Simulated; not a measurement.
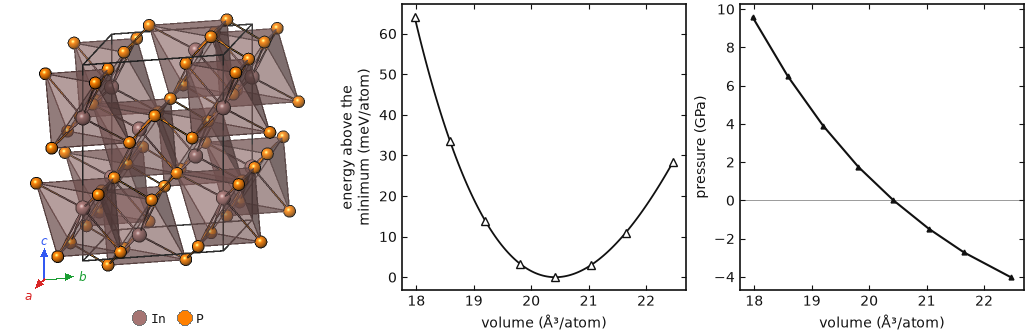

The plot gives the computed energy above the minimum and pressure against volume for InP₃, space group R-3m (No. 166). The conventional cell is drawn beside the plot.

Cell as given: a = 5.479 Å, b = 5.479 Å, c = 5.479 Å, α = 86.14°, β = 86.14°, γ = 86.14°; 8 atoms.

Method: third-order Birch-Murnaghan fit to density functional energies at scaled volumes of the given relaxed cell, shape and atoms relaxed at each volume (as far as symmetry leaves them free); energies count from the fitted minimum; plane waves with PAW datasets, Γ-centred k mesh. Level: r2SCAN, no spin polarisation.

```json
{"setting": "wave cutoff", "value": "500 eV"}
{"setting": "k mesh", "value": "6×6×6"}
{"setting": "occupations", "value": "Gaussian"}
{"setting": "smearing width", "value": "0.1 eV"}
```

What equilibrium volume and bulk modulus follow from the curve?

A third-order Birch–Murnaghan fit gives V0 = 20.42 Å³/atom, B0 = 53.8 GPa and B′ = 5.1.

What does the pressure do across the range?

It falls from 9.57 GPa at volume 17.972 Å³/atom to −4.02 GPa at 22.466 Å³/atom, and changes sign near 20.42 Å³/atom.

The computed values:

```tsv
volume (Å³/atom)	energy above the minimum (meV/atom)	pressure (GPa)
17.972	64.0	9.57
18.585	33.6	6.48
19.198	13.9	3.90
19.811	3.3	1.75
20.423	0.0	0.00
21.036	2.9	-1.48
21.649	11.0	-2.72
22.466	28.3	-4.02
```

Wall-clock times with 8 atoms in the input, where recorded: r2SCAN fixed-volume relaxation (7 runs), 25 to 33 s each on 2 threads of Intel Xeon 6975P-C (Granite Rapids); r2SCAN cell relaxation, 68 s on 2 threads of Arm Neoverse V1. This isn't a like-for-like benchmark. The hosts were shared with other jobs. The program was a development build.
